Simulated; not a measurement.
# Geometry relaxation, with input and output: K8Nb8O23 (part 1 of 3)

System: K8Nb8O23 (defect cell, 39 atoms in the cell).
Method: DFT PBE, scalar-relativistic, plane waves, PAW, no spin polarisation.

The structure derives from a Materials Project entry. It belongs to a series of runs on one base structure; here: O vacancy (site a), charge +0, atoms relaxed at the host's cell.

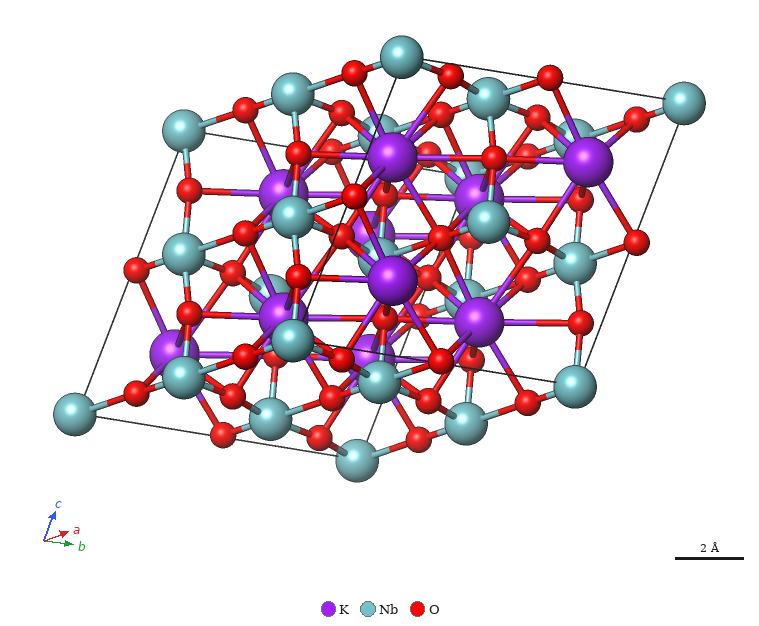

*The input geometry (ball-and-stick view of the cell of the calculation, seen at an oblique angle).*

## Input file
```yaml
crystal:
  lattice:
    - [0.0, 0.0, -8.4411726372]
    - [7.9861652675, 0.0, -4.2205863186]
    - [0.0, -7.9861652675, -4.2205863186]
  atoms:
    - { symbol: K, position: [0.4967478788, 0.25, 0.25] }
    - { symbol: K, position: [0.9967478788, 0.25, 0.25] }
    - { symbol: K, position: [0.2467478788, 0.25, 0.75] }
    - { symbol: K, position: [0.7467478788, 0.25, 0.75] }
    - { symbol: K, position: [0.2467478788, 0.75, 0.25] }
    - { symbol: K, position: [0.7467478788, 0.75, 0.25] }
    - { symbol: K, position: [0.4967478788, 0.75, 0.75] }
    - { symbol: K, position: [0.9967478788, 0.75, 0.75] }
    - { symbol: Nb, position: [0.7378540129, 0.0, 0.5] }
    - { symbol: Nb, position: [0.2378540129, 0.0, 0.5] }
    - { symbol: Nb, position: [0.4878540129, 0.0, 0.0] }
    - { symbol: Nb, position: [0.9878540129, 0.0, 0.0] }
    - { symbol: Nb, position: [0.4878540129, 0.5, 0.5] }
    - { symbol: Nb, position: [0.9878540129, 0.5, 0.5] }
    - { symbol: Nb, position: [0.7378540129, 0.5, 0.0] }
    - { symbol: Nb, position: [0.2378540129, 0.5, 0.0] }
    - { symbol: O, position: [0.1387004034, 0.25, 0.5] }
    - { symbol: O, position: [0.6387004034, 0.25, 0.5] }
    - { symbol: O, position: [0.8887004034, 0.25, 0.0] }
    - { symbol: O, position: [0.3887004034, 0.25, 0.0] }
    - { symbol: O, position: [0.8887004034, 0.75, 0.5] }
    - { symbol: O, position: [0.3887004034, 0.75, 0.5] }
    - { symbol: O, position: [0.1387004034, 0.75, 0.0] }
    - { symbol: O, position: [0.6387004034, 0.75, 0.0] }
    - { symbol: O, position: [0.3887004034, 0.0, 0.25] }
    - { symbol: O, position: [0.8887004034, 0.0, 0.25] }
    - { symbol: O, position: [0.1387004034, 0.0, 0.75] }
    - { symbol: O, position: [0.6387004034, 0.0, 0.75] }
    - { symbol: O, position: [0.1387004034, 0.5, 0.25] }
    - { symbol: O, position: [0.6387004034, 0.5, 0.25] }
    - { symbol: O, position: [0.3887004034, 0.5, 0.75] }
    - { symbol: O, position: [0.8887004034, 0.5, 0.75] }
    - { symbol: O, position: [0.7705968015, 0.5, 0.5] }
    - { symbol: O, position: [0.0205968015, 0.5, 0.0] }
    - { symbol: O, position: [0.5205968015, 0.5, 0.0] }
    - { symbol: O, position: [0.0205968015, 0.0, 0.5] }
    - { symbol: O, position: [0.5205968015, 0.0, 0.5] }
    - { symbol: O, position: [0.2705968015, 0.0, 0.0] }
    - { symbol: O, position: [0.7705968015, 0.0, 0.0] }
  host:
    lattice:
      - [3.9930826338, 0.0, 0.0]
      - [0.0, 3.9930826338, 0.0]
      - [0.0, 0.0, 4.2205863186]
    atoms:
      - { symbol: K, position: [0.5, 0.5, 0.5065042423] }
      - { symbol: Nb, position: [0.0, 0.0, 0.0242919742] }
      - { symbol: O, position: [0.5, 0.0, 0.9725991933] }
      - { symbol: O, position: [0.0, 0.5, 0.9725991933] }
      - { symbol: O, position: [0.0, 0.0, 0.4588063969] }
basis:
  ecutwfc: 420
  xc_grid: 2
kpoints:
  mp_grid: { grid: [2, 2, 2], shift: [0.0, 0.0, 0.0] }
hamiltonian:
  xc: pbe
scf:
  occupations: { method: gaussian, width: 0.01 }
output:
  forces: true
  stress: false
  eigenvalues: true
  charged_corrections: { defect_position: [0.2705968, 0.5, 0.5] }
  write_density: true
  write_potential: true
  elf: true
  volumetric_format: npy
relax:
  adjacent_minimum: "off"
  f_tol: 0.025
  max_steps: 45
```

Run on 4 threads of Intel Xeon (Granite Rapids), 64 GiB of memory available, shared host.

Run as:
```bash
dft run input.yaml --threads 4 --pin off --max-ram 6144MiB --backend cpu --events-out ev --progress --plain --runs-dir out
```

## The program's output
```
Engine: dft, x86_64-unknown-linux-gnu
Pseudopotentials: kind: paw
Pseudopotential: K, paw, valence charge 9, recommended cutoff 420 eV (normal), K.paw
Pseudopotential: Nb, paw, valence charge 13, recommended cutoff 420 eV (normal), Nb.paw
Pseudopotential: O, paw, valence charge 6, recommended cutoff 420 eV (normal), O.paw
Functional definition: PBE
  parameter kappa = 0.804
  parameter beta = 0.06672455060314922
  exchange = pbe_x(kappa = kappa, mu = beta*pi^2/3)
  correlation = pbe_c(beta = beta)
Crystal: 39 atoms, lattice volume = 538.368 Å³
Basis set: ecut = 420 eV, 10495 PW (Γ), exchange–correlation on 120×128×128 points (8 copies of the dense FFT grid, shifted against one another)
Bands: 196, of which v1, the nominal top of the filled ones, is band 157 counted from 1 (156 counted from 0)
Symmetry: 8 space group operations
Space group: I4mm (ITA 107), of the structure as read, at distance tolerance 8.1e-5 Å
k-points: 4 of 8
Non-local potential: K, projectors of the file, l = 0: 3, l = 1: 2, l = 2: 2
Non-local potential: Nb, projectors of the file, l = 0: 3, l = 1: 2, l = 2: 2, l = 3: 1
Non-local potential: O, projectors of the file, l = 0: 2, l = 1: 2, l = 2: 1
PAW form: soft (Blöchl's): semilocal exchange-correlation on the pseudo side does not see the compensation charge
PAW one-centre angular grid: K, 110 points (default); XC on 64 Gauss nodes
PAW one-centre angular grid: Nb, 590 points (default); XC on 64 Gauss nodes
PAW one-centre angular grid: O, 110 points (default); XC on 64 Gauss nodes
Initial density: superposition of atomic densities (neutral atoms: chi_scale 0, normalization atom), corrected by the library's trained network
Initial wavefunctions: pseudopotential atomic-orbital guess
Functional: x = pbe(κ = 0.804, μ = 0.2195149727645171), c = pbe(β = 0.06672455060314922)
SCF iter   1: F=—  HF=-61809.715566 eV  |F-HF|=—  |Δ(HF+E_count)|=         —  Δρ=3.80e-3  dr2=6.96e-2  ethr=1.77e-3  ⟨swp⟩=6.0  Hψ=3093  notcnv=0  defer=7
preconditioner: auto → LDOS  [insulator: Δε(μ)=0.134 eV  Ē_g=12.001 eV  σ=0.010 eV  W_gap=0.50  n_scr=150 (ndim 8)  ℏωp=24.5 eV  f_vac=0.017  D(μ)=56.42/eV (n_scr^D=748)  ε∞_Penn≈5.2  β→1.0]
SCF iter   2: F=—  HF=-61809.750563 eV  |F-HF|=—  |Δ(HF+E_count)|=   3.50e-2  Δρ=5.69e-3  dr2=2.14e-1  ethr=2.22e-5  ⟨swp⟩=3.0  Hψ=1552  notcnv=0  defer=129
SCF iter   3: F=—  HF=-61809.717094 eV  |F-HF|=—  |Δ(HF+E_count)|=   3.35e-2  Δρ=2.42e-3  dr2=4.37e-2  ethr=2.22e-5  ⟨swp⟩=3.0  Hψ=1319  notcnv=0  defer=129
SCF iter   4: F=—  HF=-61809.711757 eV  |F-HF|=—  |Δ(HF+E_count)|=   5.34e-3  Δρ=1.35e-3  dr2=1.82e-2  ethr=1.39e-5  ⟨swp⟩=2.2  Hψ=961  notcnv=0  defer=129
SCF iter   5: F=—  HF=-61809.711165 eV  |F-HF|=—  |Δ(HF+E_count)|=   5.91e-4  Δρ=1.23e-3  dr2=1.57e-2  ethr=5.81e-6  ⟨swp⟩=2.0  Hψ=850  notcnv=0  defer=129
SCF iter   6: F=—  HF=-61809.711298 eV  |F-HF|=—  |Δ(HF+E_count)|=   1.33e-4  Δρ=1.29e-3  dr2=1.58e-2  ethr=5.01e-6  ⟨swp⟩=2.0  Hψ=1006  notcnv=0  defer=129
SCF iter   7: F=—  HF=-61809.710003 eV  |F-HF|=—  |Δ(HF+E_count)|=   1.30e-3  Δρ=1.06e-3  dr2=1.17e-2  ethr=5.01e-6  ⟨swp⟩=2.0  Hψ=936  notcnv=0  defer=129
SCF iter   8: F=—  HF=-61809.709733 eV  |F-HF|=—  |Δ(HF+E_count)|=   2.70e-4  Δρ=9.25e-4  dr2=7.19e-3  ethr=3.72e-6  ⟨swp⟩=2.0  Hψ=791  notcnv=0  defer=129
SCF iter   9: F=—  HF=-61809.710354 eV  |F-HF|=—  |Δ(HF+E_count)|=   6.21e-4  Δρ=8.81e-4  dr2=5.71e-3  ethr=2.29e-6  ⟨swp⟩=2.0  Hψ=733  notcnv=0  defer=129
SCF iter  10: F=—  HF=-61809.711306 eV  |F-HF|=—  |Δ(HF+E_count)|=   9.53e-4  Δρ=8.26e-4  dr2=4.61e-3  ethr=1.82e-6  ⟨swp⟩=2.0  Hψ=671  notcnv=0  defer=129
SCF iter  11: F=—  HF=-61809.711424 eV  |F-HF|=—  |Δ(HF+E_count)|=   1.17e-4  Δρ=7.58e-4  dr2=3.49e-3  ethr=1.47e-6  ⟨swp⟩=2.0  Hψ=671  notcnv=0  defer=129
SCF iter  12: F=—  HF=-61809.711178 eV  |F-HF|=—  |Δ(HF+E_count)|=   2.45e-4  Δρ=7.36e-4  dr2=2.95e-3  ethr=1.11e-6  ⟨swp⟩=2.0  Hψ=945  notcnv=0  defer=129
SCF iter  13: F=—  HF=-61809.709821 eV  |F-HF|=—  |Δ(HF+E_count)|=   1.36e-3  Δρ=5.80e-4  dr2=1.76e-3  ethr=9.38e-7  ⟨swp⟩=2.0  Hψ=1016  notcnv=0  defer=129
SCF iter  14: F=—  HF=-61809.709617 eV  |F-HF|=—  |Δ(HF+E_count)|=   2.04e-4  Δρ=4.49e-4  dr2=9.53e-4  ethr=5.60e-7  ⟨swp⟩=2.0  Hψ=894  notcnv=0  defer=129
SCF iter  15: F=—  HF=-61809.710725 eV  |F-HF|=—  |Δ(HF+E_count)|=   1.11e-3  Δρ=3.38e-4  dr2=6.50e-4  ethr=3.04e-7  ⟨swp⟩=2.0  Hψ=1075  notcnv=0  defer=130
SCF iter  16: F=—  HF=-61809.711243 eV  |F-HF|=—  |Δ(HF+E_count)|=   5.19e-4  Δρ=2.83e-4  dr2=5.15e-4  ethr=2.07e-7  ⟨swp⟩=2.0  Hψ=1031  notcnv=0  defer=130
SCF iter  17: F=—  HF=-61809.711387 eV  |F-HF|=—  |Δ(HF+E_count)|=   1.44e-4  Δρ=2.61e-4  dr2=4.70e-4  ethr=1.64e-7  ⟨swp⟩=2.0  Hψ=783  notcnv=0  defer=130
SCF iter  18: F=—  HF=-61809.711402 eV  |F-HF|=—  |Δ(HF+E_count)|=   1.42e-5  Δρ=2.45e-4  dr2=3.96e-4  ethr=1.50e-7  ⟨swp⟩=2.0  Hψ=862  notcnv=0  defer=130
SCF iter  19: F=—  HF=-61809.711316 eV  |F-HF|=—  |Δ(HF+E_count)|=   8.54e-5  Δρ=2.27e-4  dr2=3.29e-4  ethr=1.26e-7  ⟨swp⟩=2.0  Hψ=831  notcnv=0  defer=130
SCF iter  20: F=—  HF=-61809.711208 eV  |F-HF|=—  |Δ(HF+E_count)|=   1.09e-4  Δρ=2.26e-4  dr2=2.89e-4  ethr=1.05e-7  ⟨swp⟩=2.0  Hψ=934  notcnv=0  defer=130
SCF iter  21: F=—  HF=-61809.711306 eV  |F-HF|=—  |Δ(HF+E_count)|=   9.83e-5  Δρ=1.74e-4  dr2=1.82e-4  ethr=9.20e-8  ⟨swp⟩=2.0  Hψ=933  notcnv=0  defer=130
SCF iter  22: F=—  HF=-61809.711447 eV  |F-HF|=—  |Δ(HF+E_count)|=   1.41e-4  Δρ=1.40e-4  dr2=1.25e-4  ethr=5.80e-8  ⟨swp⟩=2.0  Hψ=1024  notcnv=0  defer=130
SCF iter  23: F=—  HF=-61809.711514 eV  |F-HF|=—  |Δ(HF+E_count)|=   6.73e-5  Δρ=1.19e-4  dr2=1.09e-4  ethr=3.99e-8  ⟨swp⟩=2.0  Hψ=1028  notcnv=0  defer=130
SCF iter  24: F=—  HF=-61809.711523 eV  |F-HF|=—  |Δ(HF+E_count)|=   9.03e-6  Δρ=9.33e-5  dr2=6.08e-5  ethr=3.49e-8  ⟨swp⟩=2.0  Hψ=926  notcnv=0  defer=130
SCF iter  25: F=—  HF=-61809.711503 eV  |F-HF|=—  |Δ(HF+E_count)|=   2.07e-5  Δρ=8.09e-5  dr2=3.78e-5  ethr=1.94e-8  ⟨swp⟩=2.0  Hψ=933  notcnv=0  defer=130
SCF iter  26: F=—  HF=-61809.711534 eV  |F-HF|=—  |Δ(HF+E_count)|=   3.12e-5  Δρ=6.93e-5  dr2=2.86e-5  ethr=1.20e-8  ⟨swp⟩=2.0  Hψ=1022  notcnv=0  defer=130
SCF iter  27: F=—  HF=-61809.711562 eV  |F-HF|=—  |Δ(HF+E_count)|=   2.81e-5  Δρ=5.21e-5  dr2=1.76e-5  ethr=9.12e-9  ⟨swp⟩=2.0  Hψ=1029  notcnv=0  defer=130
SCF iter  28: F=-61809.711576 eV  HF=-61809.711563 eV  |F-HF|=1.30e-5  |Δ(HF+E_count)|=   1.40e-6  Δρ=4.50e-5  dr2=1.14e-5  ethr=4.98e-9  ⟨swp⟩=15.5  Hψ=6211  notcnv=0
SCF 1 converged in 28 iterations: F = -61809.711576 eV  dr2 = 1.14e-5
  greatest PAW one-centre occupation: 0.999 electrons in one spin orbital (limit 2), on the Nb atom at site 11 (counted from 0), in its partial waves of l = 0
relax step   1: F+E_penalty+E_count = -61809.71157638 eV  Δ(F+E_penalty+E_count) = +0.000e0 eV  max|allowed force component| = 1.737e0 eV/Å  Δτ_max = 0.0000 Å  (28 SCF iters, dr2 threshold 1.56e-5 eV, accepted)
Initial density: handed on by an earlier stage of this run
Initial wavefunctions: those handed on with the density
iter 1 solved again at ethr=2.62e-3 eV; its pass at ethr=3.10e-3 eV (dr2=8.24e0 eV) is discarded
SCF iter   1: F=—  HF=-61810.539750 eV  |F-HF|=—  |Δ(HF+E_count)|=         —  Δρ=1.98e-2  dr2=8.24e0  ethr=2.62e-3  ⟨swp⟩=1.2  Hψ=2812  notcnv=0  defer=65
preconditioner: auto → LDOS  [insulator: Δε(μ)=0.031 eV  Ē_g=12.108 eV  σ=0.010 eV  W_gap=0.55  n_scr=150 (ndim 8)  ℏωp=24.5 eV  f_vac=0.018  D(μ)=69.24/eV (n_scr^D=1038)  ε∞_Penn≈5.1  β→1.0]
SCF iter   2: F=—  HF=-61810.437636 eV  |F-HF|=—  |Δ(HF+E_count)|=   1.02e-1  Δρ=1.82e-2  dr2=2.33e0  ethr=2.62e-3  ⟨swp⟩=3.0  Hψ=1305  notcnv=0  defer=65
SCF iter   3: F=—  HF=-61809.983953 eV  |F-HF|=—  |Δ(HF+E_count)|=   4.54e-1  Δρ=8.71e-3  dr2=5.53e-1  ethr=7.43e-4  ⟨swp⟩=2.8  Hψ=1531  notcnv=0  defer=80
SCF iter   4: F=—  HF=-61809.910660 eV  |F-HF|=—  |Δ(HF+E_count)|=   7.33e-2  Δρ=4.62e-3  dr2=1.80e-1  ethr=1.76e-4  ⟨swp⟩=2.2  Hψ=1265  notcnv=0  defer=122
SCF iter   5: F=—  HF=-61809.908581 eV  |F-HF|=—  |Δ(HF+E_count)|=   2.08e-3  Δρ=4.21e-3  dr2=1.41e-1  ethr=5.73e-5  ⟨swp⟩=2.0  Hψ=1136  notcnv=0  defer=122
SCF iter   6: F=—  HF=-61809.900103 eV  |F-HF|=—  |Δ(HF+E_count)|=   8.48e-3  Δρ=2.95e-3  dr2=8.87e-2  ethr=4.50e-5  ⟨swp⟩=2.0  Hψ=1147  notcnv=0  defer=122
SCF iter   7: F=—  HF=-61809.899915 eV  |F-HF|=—  |Δ(HF+E_count)|=   1.89e-4  Δρ=2.32e-3  dr2=6.10e-2  ethr=2.83e-5  ⟨swp⟩=2.0  Hψ=912  notcnv=0  defer=122
SCF iter   8: F=—  HF=-61809.896223 eV  |F-HF|=—  |Δ(HF+E_count)|=   3.69e-3  Δρ=1.72e-3  dr2=3.10e-2  ethr=1.94e-5  ⟨swp⟩=2.2  Hψ=977  notcnv=0  defer=122
SCF iter   9: F=—  HF=-61809.890086 eV  |F-HF|=—  |Δ(HF+E_count)|=   6.14e-3  Δρ=8.38e-4  dr2=6.52e-3  ethr=9.87e-6  ⟨swp⟩=2.0  Hψ=1004  notcnv=0  defer=122
SCF iter  10: F=—  HF=-61809.891174 eV  |F-HF|=—  |Δ(HF+E_count)|=   1.09e-3  Δρ=4.38e-4  dr2=1.45e-3  ethr=2.08e-6  ⟨swp⟩=2.0  Hψ=1252  notcnv=0  defer=122
SCF iter  11: F=—  HF=-61809.891663 eV  |F-HF|=—  |Δ(HF+E_count)|=   4.90e-4  Δρ=3.09e-4  dr2=8.11e-4  ethr=4.61e-7  ⟨swp⟩=2.0  Hψ=1250  notcnv=0  defer=122
SCF iter  12: F=—  HF=-61809.891677 eV  |F-HF|=—  |Δ(HF+E_count)|=   1.41e-5  Δρ=2.07e-4  dr2=3.22e-4  ethr=2.58e-7  ⟨swp⟩=2.0  Hψ=1095  notcnv=0  defer=122
SCF iter  13: F=—  HF=-61809.891687 eV  |F-HF|=—  |Δ(HF+E_count)|=   1.00e-5  Δρ=1.41e-4  dr2=1.39e-4  ethr=1.03e-7  ⟨swp⟩=2.0  Hψ=945  notcnv=0  defer=122
SCF iter  14: F=-61809.891630 eV  HF=-61809.891676 eV  |F-HF|=4.62e-5  |Δ(HF+E_count)|=   1.15e-5  Δρ=9.01e-5  dr2=6.53e-5  ethr=3.18e-8  ⟨swp⟩=15.8  Hψ=6525  notcnv=0
SCF 2 converged in 14 iterations: F = -61809.891630 eV  dr2 = 6.53e-5
relax step   2: F+E_penalty+E_count = -61809.89162973 eV  Δ(F+E_penalty+E_count) = -1.801e-1 eV  max|allowed force component| = 1.395e0 eV/Å  Δτ_max = 0.1795 Å  (14 SCF iters, dr2 threshold 1.00e-4 eV, accepted)
[... from here on the SCF iterations and repeated set-up lines of each step are left out, up to the last step ...]
SCF 3 converged in 15 iterations: F = -61810.170243 eV  dr2 = 5.01e-5
relax step   3: F+E_penalty+E_count = -61810.17024307 eV  Δ(F+E_penalty+E_count) = -2.786e-1 eV  max|allowed force component| = 1.680e0 eV/Å  Δτ_max = 0.0697 Å  (15 SCF iters, dr2 threshold 1.00e-4 eV, accepted)
SCF 4 converged in 17 iterations: F = -61810.436791 eV  dr2 = 6.08e-5
relax step   4: F+E_penalty+E_count = -61810.43679073 eV  Δ(F+E_penalty+E_count) = -2.665e-1 eV  max|allowed force component| = 1.132e0 eV/Å  Δτ_max = 0.1334 Å  (17 SCF iters, dr2 threshold 1.00e-4 eV, accepted)
SCF 5 converged in 12 iterations: F = -61809.915702 eV  dr2 = 9.87e-5
relax step   5: F+E_penalty+E_count = -61809.91570214 eV  Δ(F+E_penalty+E_count) = +5.211e-1 eV  max|allowed force component| = 7.097e0 eV/Å  Δτ_max = 0.1897 Å  (12 SCF iters, dr2 threshold 1.00e-4 eV, rejected (line search))
SCF 6 converged in 23 iterations: F = -61810.573234 eV  dr2 = 5.21e-8
relax step   6: F+E_penalty+E_count = -61810.57323386 eV  Δ(F+E_penalty+E_count) = -1.364e-1 eV  max|allowed force component| = 5.082e-1 eV/Å  Δτ_max = 0.0502 Å  (23 SCF iters, accepted)
SCF 7 converged in 11 iterations: F = -61810.561668 eV  dr2 = 4.68e-5
relax step   7: F+E_penalty+E_count = -61810.56166773 eV  Δ(F+E_penalty+E_count) = +1.157e-2 eV  max|allowed force component| = 1.046e0 eV/Å  Δτ_max = 0.0551 Å  (11 SCF iters, dr2 threshold 5.20e-5 eV, rejected (line search))
SCF 8 converged in 17 iterations: F = -61810.590957 eV  dr2 = 3.23e-8
relax step   8: F+E_penalty+E_count = -61810.59095661 eV  Δ(F+E_penalty+E_count) = -1.772e-2 eV  max|allowed force component| = 8.467e-2 eV/Å  Δτ_max = 0.0222 Å  (17 SCF iters, accepted)
SCF 9 converged in 9 iterations: F = -61810.591453 eV  dr2 = 9.72e-8
relax step   9: F+E_penalty+E_count = -61810.59145336 eV  Δ(F+E_penalty+E_count) = -4.967e-4 eV  max|allowed force component| = 3.754e-2 eV/Å  Δτ_max = 0.0042 Å  (9 SCF iters, accepted)
```

The PBE relaxation behind this (39 atoms in its input) took 88 s of wall time on 4 threads of Intel Xeon 6975P-C (Granite Rapids). The machine was shared, and the program was a development build.
